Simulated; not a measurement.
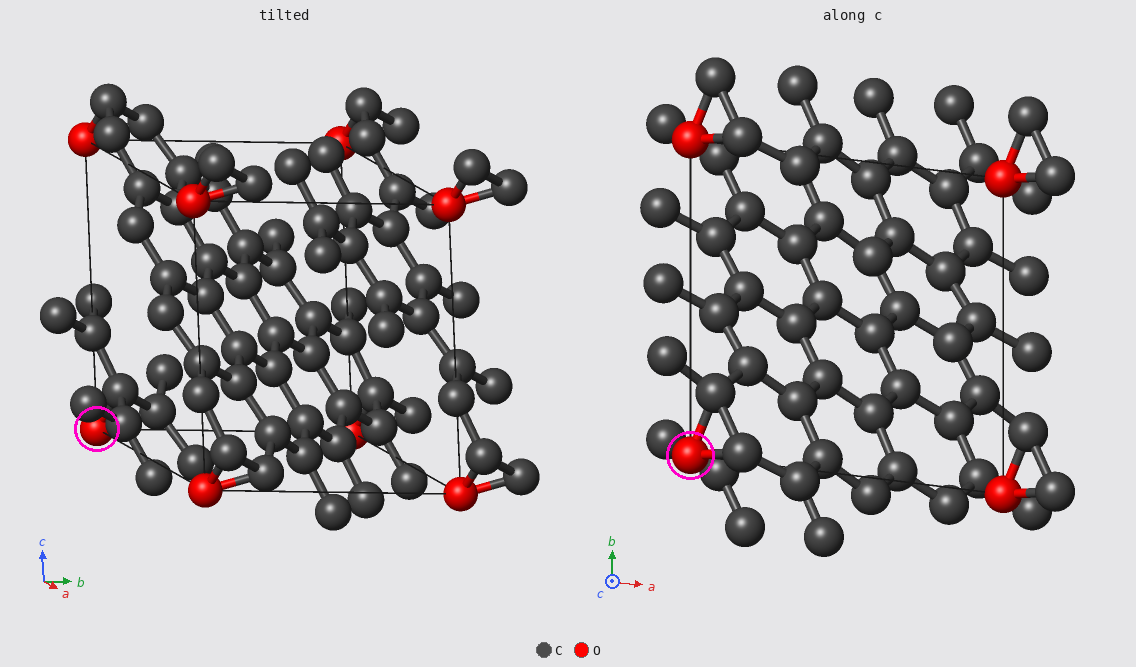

The crystal in a ball-and-stick representation, seen slightly off an axis and along the c axis. The simulation cell is drawn as a box. Bonds that leave the box are completed with the atoms at their other ends.

The lattice constants are a = 6.61 Å, b = 6.62 Å, c = 6.62 Å, α = 96.28°, β = 96.34°, γ = 96.34°.

The bonds drawn are C–C up to 1.76 Å, C–O up to 1.65 Å (cut-off distances).

The composition is C32O.

**What kind of network do the bonds form?**

The contacts within bonding distance build C32O layers parallel to (111).

**One atom is circled. What is it, and what surrounds it?**

It is the only oxygen atom in the cell, bonded to two C in a bent arrangement at about 1.4 Å.

Origin of the cell: a structure listed in the Materials Project, repeated into a supercell with a point defect put in. Later steps of the study changed the cell or its atoms. It was the input of a calculation with the program.

Run time: a run of the PBE+D3(BJ) path search behind this (33 atoms in its input) took 10 min of wall time on 4 threads of AMD EPYC (Zen 3), with a peak memory of 1.4 GiB. The host was shared, so the time is rough. The program was a development build.
